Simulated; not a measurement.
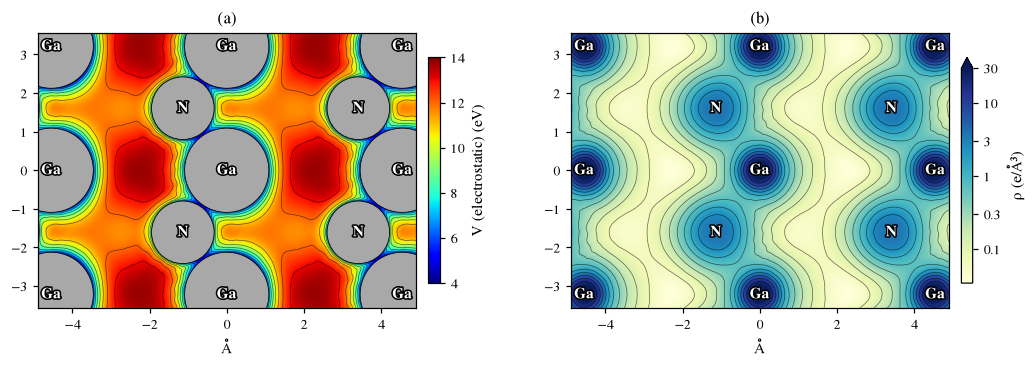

The picture shows: GaN. (a) electrostatic potential energy of an electron; (b) valence electron density on the (110) plane of the conventional cell. Grey discs cover the atomic cores in the potential map.

Space group F-43m.

Method: DFT PBE, scalar-relativistic, plane waves, PAW.

```cif
data_structure
_symmetry_space_group_name_H-M 'P 1'
_symmetry_Int_Tables_number 1
_cell_length_a 4.5486
_cell_length_b 4.5486
_cell_length_c 4.5486
_cell_angle_alpha 90.000
_cell_angle_beta 90.000
_cell_angle_gamma 90.000
_cell_volume 94.11
loop_
_atom_site_label
_atom_site_type_symbol
_atom_site_fract_x
_atom_site_fract_y
_atom_site_fract_z
_atom_site_occupancy
Ga1 Ga 0.50000 0.50000 0.00000 1
Ga2 Ga 0.00000 0.50000 0.50000 1
Ga3 Ga 0.00000 0.00000 0.00000 1
Ga4 Ga 0.50000 0.00000 0.50000 1
N1 N 0.75000 0.75000 0.25000 1
N2 N 0.25000 0.75000 0.75000 1
N3 N 0.25000 0.25000 0.25000 1
N4 N 0.75000 0.25000 0.75000 1
```

Q: Read the bonding off the picture.

A: The plane passes through Ga and N nuclei. Ga–N (1.97 Å): ρ is about 0.72 e/Å³ halfway. Between the atoms the lowest density in this plane is 0.03 e/Å³. Outside the cores the potential energy rises away from the atoms and is highest about 2.0 Å from the nearest atoms; its zero is arbitrary.

Time and hardware: a run of the PBE cell relaxation behind this (2 atoms in its input) took 1.8 s of wall time on 2 threads of AMD EPYC 9R45 (Zen 5), with a peak memory of 0.38 GiB. The command was `dft run input.yaml --threads 2 --pin off --max-ram 5120MiB --backend cpu --events-out ev --progress --plain --runs-dir out`. The host was shared, and the program was a development build.
